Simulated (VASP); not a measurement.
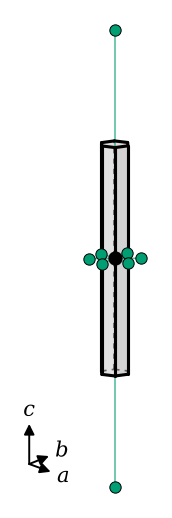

For WS2, a cell listed in the Materials Project, as set up for an electronic-structure calculation: the Wigner–Seitz cell of the crystal's lattice, with lines to the lattice points that define its faces. Symmetry computed with spglib at a tolerance of 0.002 Å; standard conventional cell.

a = 3.183 Å, b = 3.183 Å, c = 28.532 Å, α = 90.00°, β = 90.00°, γ = 120.00°; space group P3m1, No. 156.

Describe the polyhedron.

A hexagonal prism: 8 faces (6 with 4 edges, 2 with 6 edges), 18 edges, 12 vertices. Its volume is that of the primitive cell, 250.3 Å³.

Which lattice vectors do the faces bisect?

| example | length (Å) | faces | edges of each | area (Å²) |
| --- | --- | --- | --- | --- |
| a + b | 3.18 | 6 | 4 | 52.4 |
| c | 28.53 | 2 | 6 | 8.8 |

Cost: the PBE single point behind this (9 atoms in its input) took 4.5 min of wall time on one MPI rank of Intel Xeon Platinum 8259CL (Skylake/Cascade Lake). Command: `mpirun -np 1 vasp_std > vasp.out`. The host was shared with other jobs.
